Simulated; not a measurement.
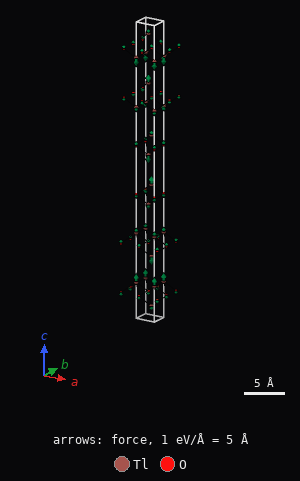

Starting geometry of a crystal of Tl₂O (set up in R-3m) with the computed forces as green arrows. A ball-and-stick model of the conventional cell (3 times the calculation's cell), seen slightly off an axis. Lengths and directions refer to the drawn axes.

Method: DFT, PAW plane waves, PBE. Settings: plane-wave cutoff 420 eV; k-point mesh 6 × 6 × 6; occupations fermi dirac; smearing width 0.1 eV; no spin polarisation; cell and atoms relaxed; at most 40 steps.

Q: Is this structure relaxed? If not, where do the atoms go?

A: It isn't relaxed: the largest force vector, on Tl atoms, is 0.23 eV/Å. Measured relative to the changing cell, the final displacements run against the starting forces (cosine between the two patterns −0.81). The largest moves relative to the cell, 0.072 Å, are those of Tl atoms. By element the largest moves are Tl 0.072 Å, O 0.010 Å. Cell: a = b 3.519 → 3.627 Å (+3.1 %), c 37.872 → 39.536 Å (+4.4 %). Volume +10.9 %. Among the contacts that change: O–Tl 2.519 → 2.577 Å, O–Tl 2.542 → 2.583 Å. The space group stays R-3m (No. 166). After 5 accepted moves (8 points after the start) the energy has fallen by 18.2 meV per atom. The largest force component goes from 0.23 to 0.00085 eV/Å. Pressure: 3.20 GPa at the start and 0.01 GPa at the end. The line search rejected the trial step at point 3 of the run, counted from 0. At 2 points the geometry stayed and the basis and grid were re-selected for the new cell (energy shift of 3.9 meV per atom at most each time).

Run time: the run behind this (6 atoms in its input) took 66 s of wall time on one thread (processor not recorded). The command was `dft run input.yaml --threads 1 --pin off --max-ram 2560MiB --backend cpu --events-out ev --progress --plain --runs-dir out`. The program was a development build.
